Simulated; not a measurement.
## Single-point calculation of LiNbO3 (part 2 of 2)

The same run, continued: LiNbO3 (slab, 30 atoms in the cell); DFT PBEsol, scalar-relativistic, plane waves, PAW, no spin polarisation; cutoff 420 eV, 6×6×1 k-mesh, Gaussian smearing of 0.05 eV. The structure derives from an entry of the Crystallography Open Database. It belongs to a series of runs on one base structure; here: (1 0 1) slab cut from the bulk.

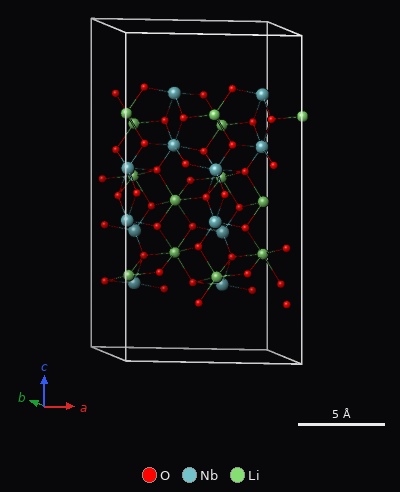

Figure 1. The structure (ball-and-stick view of the 2 × 1 repeat of the cell, with the vacuum cut short, seen slightly off an axis). An atom can appear more than once, as a periodic image.

### Log, continued
```
SCF iter   1: F=—  HF=-38307.957523 eV  |F-HF|=—  |Δ(HF+E_count)|=         —  Δρ=1.28e-2  dr2=1.08e0  ethr=1.77e-3  p=0.000 e·Å  D=1.60e-11 V/Å  ΔV_dip=-0.00 eV  dr2_dipole=1.93e-9  V_vac-E_F(+/−)=4.11/4.11 eV  ⟨swp⟩=7.2  Hψ=10366  notcnv=0  defer=160
efield: sawtooth ramp at fractional position 0.9800 (placed from the atoms, in the widest stretch of the axis that holds none; the zero of the levels goes with the place), width 0.0400; the density the first Hamiltonian is built on has a dipole p = 0.000 e·Å; the dipole correction subtracts the counter field D = 1.60e-11 V/Å, which shifts the + side's vacuum level by -0.00 eV against the − side's; the planar-averaged density in the ramp window peaks in size at 3.5e-6 e/Å³
preconditioner: auto → Resta (q_TF=auto, 2.217 Å⁻¹)  ε∞=3.6  [insulator: Δε(μ)=1.407 eV  Ē_g=10.396 eV  σ=0.050 eV  W_gap=1.00  n_scr=108 (ndim 8)  ℏωp=16.7 eV  f_vac=0.488  D(μ)=0.00/eV (n_scr^D=0)  ε∞_Penn≈3.6  vacuum switching on, ρ_ref=7.8e-3 e/Å³]
SCF iter   2: F=—  HF=-38307.834837 eV  |F-HF|=—  |Δ(HF+E_count)|=   1.23e-1  Δρ=7.79e-3  dr2=5.49e-1  ethr=5.30e-4  p=0.000 e·Å  D=3.78e-6 V/Å  ΔV_dip=-0.00 eV  dr2_dipole=1.92e-9  V_vac-E_F(+/−)=4.25/4.25 eV  ⟨swp⟩=2.2  Hψ=4389  notcnv=0  defer=500
SCF iter   3: F=—  HF=-38307.753012 eV  |F-HF|=—  |Δ(HF+E_count)|=   8.18e-2  Δρ=2.67e-3  dr2=4.38e-2  ethr=2.69e-4  p=0.000 e·Å  D=1.59e-6 V/Å  ΔV_dip=-0.00 eV  dr2_dipole=3.44e-11  V_vac-E_F(+/−)=4.21/4.21 eV  ⟨swp⟩=2.1  Hψ=3322  notcnv=0  defer=500
SCF iter   4: F=—  HF=-38307.749465 eV  |F-HF|=—  |Δ(HF+E_count)|=   3.55e-3  Δρ=1.41e-3  dr2=1.70e-2  ethr=2.15e-5  p=0.000 e·Å  D=4.69e-7 V/Å  ΔV_dip=-0.00 eV  dr2_dipole=7.87e-12  V_vac-E_F(+/−)=4.26/4.26 eV  ⟨swp⟩=2.0  Hψ=3367  notcnv=0  defer=500
SCF iter   5: F=—  HF=-38307.747954 eV  |F-HF|=—  |Δ(HF+E_count)|=   1.51e-3  Δρ=4.84e-4  dr2=1.53e-3  ethr=8.35e-6  p=-0.000 e·Å  D=-7.26e-8 V/Å  ΔV_dip=0.00 eV  dr2_dipole=5.69e-16  V_vac-E_F(+/−)=4.27/4.27 eV  ⟨swp⟩=2.0  Hψ=2586  notcnv=0  defer=500
SCF iter   6: F=—  HF=-38307.748122 eV  |F-HF|=—  |Δ(HF+E_count)|=   1.68e-4  Δρ=2.93e-4  dr2=6.50e-4  ethr=7.50e-7  p=-0.000 e·Å  D=-1.70e-7 V/Å  ΔV_dip=0.00 eV  dr2_dipole=6.39e-14  V_vac-E_F(+/−)=4.28/4.28 eV  ⟨swp⟩=2.0  Hψ=4200  notcnv=0  defer=500
SCF iter   7: F=—  HF=-38307.748160 eV  |F-HF|=—  |Δ(HF+E_count)|=   3.81e-5  Δρ=7.12e-5  dr2=3.80e-5  ethr=3.19e-7  p=-0.000 e·Å  D=-1.84e-7 V/Å  ΔV_dip=0.00 eV  dr2_dipole=1.73e-13  V_vac-E_F(+/−)=4.28/4.28 eV  ⟨swp⟩=2.0  Hψ=3298  notcnv=0  defer=500
SCF iter   8: F=—  HF=-38307.749027 eV  |F-HF|=—  |Δ(HF+E_count)|=   8.67e-4  Δρ=4.16e-5  dr2=1.11e-5  ethr=1.86e-8  p=-0.000 e·Å  D=-2.51e-7 V/Å  ΔV_dip=0.00 eV  dr2_dipole=3.29e-12  V_vac-E_F(+/−)=4.28/4.28 eV  ⟨swp⟩=2.0  Hψ=3218  notcnv=0  defer=500
SCF iter   9: F=—  HF=-38307.749034 eV  |F-HF|=—  |Δ(HF+E_count)|=   7.71e-6  Δρ=1.70e-5  dr2=2.81e-6  ethr=5.46e-9  p=0.000 e·Å  D=1.48e-8 V/Å  ΔV_dip=-0.00 eV  dr2_dipole=7.67e-14  V_vac-E_F(+/−)=4.28/4.28 eV  ⟨swp⟩=2.0  Hψ=3444  notcnv=0  defer=500
SCF iter  10: F=—  HF=-38307.749035 eV  |F-HF|=—  |Δ(HF+E_count)|=   3.29e-7  Δρ=5.37e-6  dr2=2.15e-7  ethr=1.38e-9  p=0.000 e·Å  D=8.63e-8 V/Å  ΔV_dip=-0.00 eV  dr2_dipole=6.91e-14  V_vac-E_F(+/−)=4.28/4.28 eV  ⟨swp⟩=2.0  Hψ=3154  notcnv=0  defer=500
SCF iter  11: F=-38307.749035 eV  HF=-38307.749035 eV  |F-HF|=1.50e-8  |Δ(HF+E_count)|=   2.19e-7  Δρ=2.87e-6  dr2=6.48e-8  ethr=4.90e-11  p=0.000 e·Å  D=3.32e-8 V/Å  ΔV_dip=-0.00 eV  dr2_dipole=1.44e-14  V_vac-E_F(+/−)=4.28/4.28 eV  ⟨swp⟩=19.9  Hψ=21533  notcnv=0
SCF 1 converged in 11 iterations: F = -38307.749035 eV  dr2 = 6.48e-8
  greatest PAW one-centre occupation: 1.000 electrons in one spin orbital (limit 2), on the Li atom at site 16 (counted from 0), in its partial waves of l = 0
WARN: The output density's exchange-correlation potential varies sharply where the density is thin. Do not read a vacuum level from v_tot or v_xc, or from such a field of the output density. On a cell that repeats whose density bears no net charge and no dipole along the vacuum's axis use v_es (v_loc + v_h of the components); under efield.dipole_correction with no amplitude use v_es + v_field, which holds any external_charges[].barrier, or the levels of the report's work_function block, which leave it out; under a non-zero efield.amplitude the vacuum is tilted and has no level; on a cell that repeats and bears such a dipole with no correction it is tilted too, and efield.dipole_correction with no amplitude gives each side of its ramp a level where efield: is served; in a cell that repeats whose density bears a net charge (total_charge, or a fill off its count) it is curved and has none; of a slab under crystal.periodic whose density bears no net charge use v_es, which has a level on each side, short of where the two are joined; of another it falls or rises all the way out and has none; of a slab beside external_charges read slab_vacuum_level instead, which it has where they leave it neutral. The grid or the basis barely resolves most such structure, and the values can differ between equally converged runs; as a rule a tighter scf.convergence.dr2_threshold does not remove it. Where the density itself ripples (under the LDA too) a higher basis.ecutwfc lessens it. The files hold the spikes' plane waves up to the density's cutoff. Files: v_tot_of_output_density and the like, and their columns of v_z.tsv (output.write_potential); v_xc_of_output_density and the like, and their columns of v_comp_z.tsv (output.write_potential_components). Measured: with its Gaussian average of σ = 0.25 Å subtracted twice, the exchange-correlation potential is over 0.1 eV at 517 of the grid points where the equally averaged density (valence and model cores) is under 1e-3 e/Å³, and 0.264 eV at the most among them, at an averaged density of 3.5e-7 e/Å³. The input density's (outcome.potential() and, of a run that writes arrays, v_tot and v_xc) is over 0.1 eV, so measured, at 76 points of its own thin density, 0.268 eV at the most. See output.write_potential in the manual, Limitations
SCF converged after 11 iterations
Free energy (F): -38307.749035 eV
Harris-Foulkes:  -38307.749035 eV  (|F-HF|=1.50e-8)
Internal energy: -38307.749035 eV  (E = F + TS)
E sigma→0 (E₀):  -38307.749035 eV
Fermi energy:    1.858583 eV
Dipole field:    D = 0.000000 V/Å  (p = 0.000000 e·Å, saw-weighted, corrected)
Work function:   Φ+ = 4.2843 eV   Φ− = 4.2843 eV
Levels:          The Fermi level and band energies are counted from a zero that moves with the ramp; work functions are not
--- Per-component energies (eV) ---
  E_band       = -3089.741536
  E_kinetic    = 5613.804638
  E_local      = -198828.214928  (includes V_loc(G=0)·N_el)
  E_nonlocal   = 1372.725143
  E_hartree    = 96564.112500
  E_xc         = -2412.828005
  E_vxc        = -3027.284959  (∫ρ·V_xc dr)
  E_paw        = -20952.744046  (= ΣΔE_a)
  E_vpaw       = -1349.071777  (= ΣTr[D̂ρ^β])
  E_aug_tail   = 0.043713  (compensation charges beyond the density's cutoff)
  E_efield     = 0.000000  (sawtooth field / dipole correction)
  E_vefield    = 0.000000  (∫n·V_field dr)
  E_ewald      = 80333.584515
  E_core_change = 1.767436  (= ΣΔE_core)
  E_smearing   = -0.000000  (= −TS)
  E_closure    = -0.000000  (closes the sum)
  Σ components = -38307.749035   (vs F -38307.749035, Δ=0.00e0)
--- Forces (eV/Å), atoms counted from 1 ---
  atom   1  O     -2.78734626    -1.43937595     0.18381470
  atom   2  Nb    -0.85080332    -0.47948145     3.81772438
  atom   3  O      3.74367934     1.91545212    -1.17816442
  atom   4  Li    -0.79101243    -0.26212893     0.07594546
  atom   5  O      0.23380722    -0.28976595    -1.12712321
  atom   6  O      0.18984658     0.28052577    -1.42887677
  atom   7  Li     0.31835087     0.15702551    -0.51675915
  atom   8  O      0.03734879    -0.10760421     0.26360220
  atom   9  Nb    -0.05847156     0.28588006     0.11584684
  atom  10  O      0.10247330     0.06945876     0.11099028
  atom  11  O      0.11271254    -0.02657685    -0.12116053
  atom  12  Nb    -0.11084447    -0.02305603    -0.17137555
  atom  13  O     -0.14016159    -0.08192769    -0.06076008
  atom  14  Li     0.02442301     0.00264892    -0.00536469
  atom  15  O     -0.00024571     0.01640481     0.00425149
  atom  16  O      0.00024532    -0.01640426    -0.00424946
  atom  17  Li    -0.02442358    -0.00264876     0.00536398
  atom  18  O      0.14016220     0.08192743     0.06076201
  atom  19  Nb     0.11084444     0.02305531     0.17137103
  atom  20  O     -0.11271253     0.02657742     0.12116137
  atom  21  O     -0.10247219    -0.06945822    -0.11098985
  atom  22  Nb     0.05847078    -0.28588087    -0.11584947
  atom  23  O     -0.03734796     0.10760388    -0.26360058
  atom  24  Li    -0.31835496    -0.15702653     0.51676338
  atom  25  O     -0.18984617    -0.28052467     1.42887781
  atom  26  O     -0.23380724     0.28976529     1.12712314
  atom  27  Li     0.79101643     0.26212745    -0.07594576
  atom  28  O     -3.74367455    -1.91544610     1.17815804
  atom  29  Nb     0.85079718     0.47947970    -3.81772667
  atom  30  O      2.78734763     1.43937445    -0.18381603
  max |Σ_I F_I| component: 6.08e-6 eV/Å
--- Stress (GPa, compression-positive) ---
       -6.015739      -2.897862       1.146127
       -2.897861      -2.189413       0.763102
        1.146127       0.763102      -2.378943
  P = ⅓ Tr σ = -3.5280 GPa (-35.280 kbar)
--- Band table (eV; the first three rows and the last of 20) ---
  k-point 0: bands = ["-54.6021", "-54.6000", "-54.5211", "-54.5201", "-54.4989", "-54.4720", "-42.5801", "-42.5727", "-42.3372", "-42.3372", "-42.1302", "-42.1302", "-31.1895", "-31.1727", "-31.1657", "-31.1602", "-31.0648", "-30.8779", "-30.8562", "-30.8068", "-30.7840", "-30.7577", "-30.7220", "-30.6866", "-30.6452", "-30.6399", "-30.6170", "-30.5946", "-30.3324", "-30.3324", "-17.4792", "-17.2686", "-16.8857", "-16.6736", "-16.6687", "-16.6421", "-16.5619", "-16.4473", "-16.3861", "-16.1517", "-16.0901", "-16.0464", "-15.9343", "-15.7683", "-14.8629", "-14.8629", "-13.5698", "-13.5697", "-4.9799", "-4.8813", "-4.7471", "-4.6999", "-4.5942", "-4.5254", "-4.2892", "-4.2642", "-4.2596", "-4.1497", "-3.9584", "-3.8887", "-3.7535", "-3.6421", "-3.5960", "-3.5742", "-3.2883", "-3.2388", "-3.1917", "-2.9335", "-2.8416", "-2.7152", "-2.6995", "-2.4745", "-2.3635", "-2.3423", "-2.2822", "-2.1088", "-1.9873", "-1.8407", "-1.7076", "-1.6060", "-1.5110", "-1.3987", "-1.3941", "-1.3764", "-1.3228", "-1.2274", "-1.2250", "-1.1907", "-1.1524", "-1.0140", "-0.9891", "-0.9720", "-0.7937", "-0.7695", "-0.6382", "-0.6230", "0.1574", "0.1632", "0.8733", "0.8735", "1.1170", "1.1217", "2.5805", "2.5846", "3.3458", "3.3992", "3.5089", "3.5323", "3.7669", "3.9786", "4.0419", "4.0545", "4.0824", "4.1546", "4.1549", "4.2839", "4.2962", "4.3133", "4.3677", "4.4158", "4.5930", "4.6339", "5.0020", "5.0030", "6.0768", "6.3933", "6.6590", "6.8072", "7.0964", "7.3392", "7.3980", "7.5530"]
  k-point 1: bands = ["-54.6021", "-54.5999", "-54.5211", "-54.5201", "-54.4990", "-54.4720", "-42.5801", "-42.5727", "-42.3372", "-42.3372", "-42.1302", "-42.1302", "-31.1900", "-31.1731", "-31.1660", "-31.1603", "-31.0648", "-30.8783", "-30.8563", "-30.8092", "-30.7860", "-30.7572", "-30.7218", "-30.6857", "-30.6440", "-30.6395", "-30.6159", "-30.5939", "-30.3325", "-30.3325", "-17.4345", "-17.2324", "-16.8677", "-16.7005", "-16.6813", "-16.6250", "-16.5611", "-16.4252", "-16.3780", "-16.1803", "-16.1329", "-16.0574", "-15.9439", "-15.7927", "-14.8489", "-14.8489", "-13.5872", "-13.5871", "-4.9027", "-4.8447", "-4.7443", "-4.6363", "-4.5888", "-4.5666", "-4.3278", "-4.2740", "-4.1829", "-4.1569", "-3.9359", "-3.8123", "-3.7807", "-3.7010", "-3.6231", "-3.5249", "-3.2564", "-3.2195", "-3.1722", "-2.9431", "-2.7750", "-2.7483", "-2.5975", "-2.5367", "-2.3767", "-2.3428", "-2.2827", "-2.1319", "-2.0463", "-1.9020", "-1.7744", "-1.7044", "-1.5373", "-1.5167", "-1.4300", "-1.4265", "-1.3919", "-1.2771", "-1.2588", "-1.1956", "-1.1211", "-1.0359", "-0.9999", "-0.9063", "-0.7846", "-0.7586", "-0.6081", "-0.5863", "0.1968", "0.1999", "0.8207", "0.8226", "1.0813", "1.0845", "2.5900", "2.6016", "3.3247", "3.3897", "3.5651", "3.5920", "3.8060", "3.9324", "4.0177", "4.0743", "4.1030", "4.1543", "4.1741", "4.2678", "4.3041", "4.3190", "4.3970", "4.4483", "4.5657", "4.6618", "5.0406", "5.0429", "6.2341", "6.5268", "6.9008", "6.9288", "7.1255", "7.3431", "7.4401", "7.4735"]
  k-point 2: bands = ["-54.6020", "-54.5998", "-54.5210", "-54.5201", "-54.4991", "-54.4721", "-42.5801", "-42.5728", "-42.3373", "-42.3373", "-42.1302", "-42.1302", "-31.1910", "-31.1740", "-31.1666", "-31.1605", "-31.0648", "-30.8793", "-30.8563", "-30.8137", "-30.7898", "-30.7566", "-30.7214", "-30.6841", "-30.6416", "-30.6388", "-30.6137", "-30.5925", "-30.3327", "-30.3327", "-17.3300", "-17.1543", "-16.8284", "-16.7351", "-16.7065", "-16.5917", "-16.5708", "-16.3913", "-16.3623", "-16.2685", "-16.2248", "-16.0603", "-15.9631", "-15.8434", "-14.8197", "-14.8197", "-13.6231", "-13.6231", "-5.0102", "-4.7344", "-4.6946", "-4.5543", "-4.4386", "-4.4296", "-4.3244", "-4.2756", "-4.1873", "-4.0511", "-3.9557", "-3.8533", "-3.7566", "-3.6922", "-3.5570", "-3.4533", "-3.2981", "-3.2093", "-3.1295", "-2.9065", "-2.7378", "-2.7048", "-2.6629", "-2.6238", "-2.4483", "-2.3221", "-2.2506", "-2.1832", "-2.1507", "-2.0469", "-2.0039", "-1.9426", "-1.6583", "-1.5953", "-1.5098", "-1.4715", "-1.3920", "-1.3409", "-1.2863", "-1.1799", "-1.0979", "-1.0331", "-1.0177", "-0.8440", "-0.7964", "-0.7688", "-0.5530", "-0.5372", "0.2773", "0.2844", "0.6975", "0.7005", "1.0324", "1.0340", "2.6164", "2.6309", "3.3054", "3.3829", "3.6434", "3.6651", "3.8649", "3.8841", "4.0056", "4.0614", "4.1047", "4.1279", "4.2223", "4.2674", "4.2954", "4.3424", "4.4432", "4.5070", "4.5814", "4.6670", "5.1620", "5.1658", "6.6481", "6.8109", "7.1229", "7.1486", "7.2868", "7.4905", "7.5200", "7.6272"]
  k-point 19: bands = ["-54.5927", "-54.5927", "-54.5194", "-54.5194", "-54.5102", "-54.4801", "-42.5765", "-42.5764", "-42.3372", "-42.3372", "-42.1303", "-42.1303", "-31.2139", "-31.2079", "-31.1852", "-31.0617", "-30.9742", "-30.9627", "-30.8605", "-30.8047", "-30.7906", "-30.7598", "-30.7469", "-30.7118", "-30.6440", "-30.6382", "-30.6178", "-30.5699", "-30.3337", "-30.3336", "-17.0170", "-16.9396", "-16.8923", "-16.8700", "-16.7294", "-16.7211", "-16.6077", "-16.5250", "-16.5124", "-16.3084", "-16.0773", "-16.0184", "-16.0135", "-15.7483", "-14.7707", "-14.7707", "-13.6698", "-13.6698", "-5.0998", "-5.0485", "-4.7586", "-4.6913", "-4.6657", "-4.6349", "-4.4004", "-4.3549", "-4.2722", "-4.1249", "-4.0200", "-3.9435", "-3.6414", "-3.6269", "-3.5493", "-3.2816", "-3.2514", "-3.0833", "-3.0046", "-2.8686", "-2.8190", "-2.6913", "-2.6271", "-2.4822", "-2.3918", "-2.2793", "-2.2269", "-2.1312", "-2.1287", "-1.9746", "-1.7790", "-1.6930", "-1.6213", "-1.5464", "-1.5223", "-1.4566", "-1.2428", "-1.1774", "-1.1688", "-1.1346", "-1.1004", "-1.0575", "-0.9991", "-0.9986", "-0.6085", "-0.5769", "-0.5503", "-0.5043", "0.1243", "0.1308", "0.5950", "0.5982", "1.0866", "1.0875", "2.6360", "2.6382", "3.1989", "3.2873", "3.3785", "3.5073", "3.6014", "3.7154", "3.8112", "3.8219", "4.0538", "4.0851", "4.0871", "4.2042", "4.6205", "4.6220", "4.6507", "4.6806", "4.7182", "4.7287", "5.0213", "5.0327", "6.8033", "7.0415", "7.1755", "7.2452", "7.4475", "7.5481", "7.6737", "7.6830"]
```

### Key numbers

| quantity | value |
| --- | --- |
| outcome | converged |
| electrons treated | 204 |
| free energy | −38307.7490 eV |
| vacuum level above the Fermi level, top face | 4.28 eV |
| vacuum level above the Fermi level, bottom face | 4.28 eV |
| Fermi energy | 1.859 eV |
| gap on the k-point mesh | 1.45 eV |
| vacuum level above the Fermi level (upper face) | 4.28 eV |
| largest force (length of the vector) | 4.367 eV/Å |
| hardware | 4 threads of Intel Xeon (Sapphire Rapids), 32 GiB of memory available, shared host |
| wall time | 59 s (CPU time 3.8 min) |
| peak memory | 2.8 GiB |

### Remarks

Warnings of the run: the exchange-correlation potential is rough where the density is thin.
